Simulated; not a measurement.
Given this structure:

```
CELL_PARAMETERS angstrom
6.76503 0.00000 0.00000
0.00000 6.76503 0.00000
0.00000 0.00000 6.76503
ATOMIC_POSITIONS crystal
La 0.50000 0.50000 0.50000
La 0.00000 0.00000 0.00000
Pd 0.75000 0.00000 0.50000
Pd 0.50000 0.75000 0.00000
Pd 0.00000 0.50000 0.75000
Pd 0.00000 0.50000 0.25000
Pd 0.25000 0.00000 0.50000
Pd 0.50000 0.25000 0.00000
S 0.75000 0.25000 0.25000
S 0.25000 0.25000 0.75000
S 0.25000 0.75000 0.25000
S 0.75000 0.75000 0.75000
S 0.25000 0.75000 0.75000
S 0.75000 0.75000 0.25000
S 0.25000 0.25000 0.25000
S 0.75000 0.25000 0.75000
```

Question: Give a crystallographic description of this input.

Answer: The solid is LaPd₃S₄. Its lattice is primitive cubic, its space group Pm-3n (No. 223). In the cell are 2 La, 6 Pd, 8 S, which makes 2 formula units. The La atoms are each bonded to eight S in a cubic arrangement at 2.93 Å. Pd is coordinated by four S in a square planar arrangement at 2.39 Å. S is coordinated by three Pd and two La in a distorted trigonal bipyramidal arrangement (2.39 Å to Pd, 2.93 Å to La). The bonds build a three-dimensional framework.

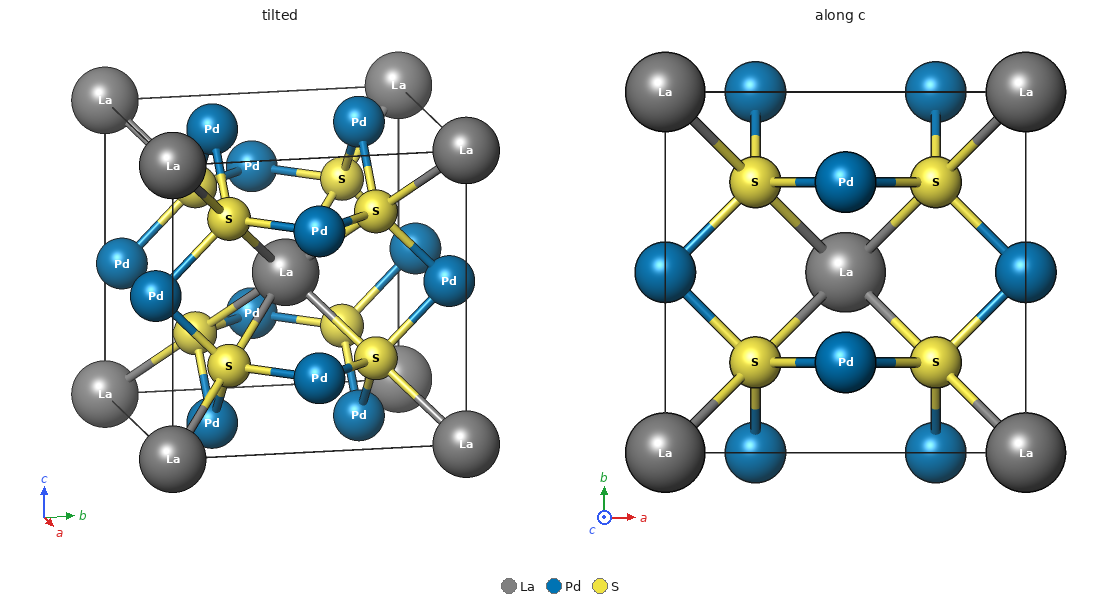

Ball-and-stick drawing of the structure, looking slightly off an axis and along the c axis. The box is the conventional unit cell; atoms on or close to its faces, edges and corners are drawn wherever they repeat.

Source of the structure: a structure listed in the Materials Project. Earlier steps of the study may have refined or changed the cell and positions. An electronic-structure calculation with the program was run on it.

Time and hardware: the run behind this (16 atoms in its input) needed 12 s (wall time) on one thread of AMD EPYC 9R45 (Zen 5). Launch command: `dft run input.yaml --threads 1 --pin off --max-ram 2560MiB --backend cpu --events-out ev --progress --plain --runs-dir out`. The host was shared, and the program was a development build.
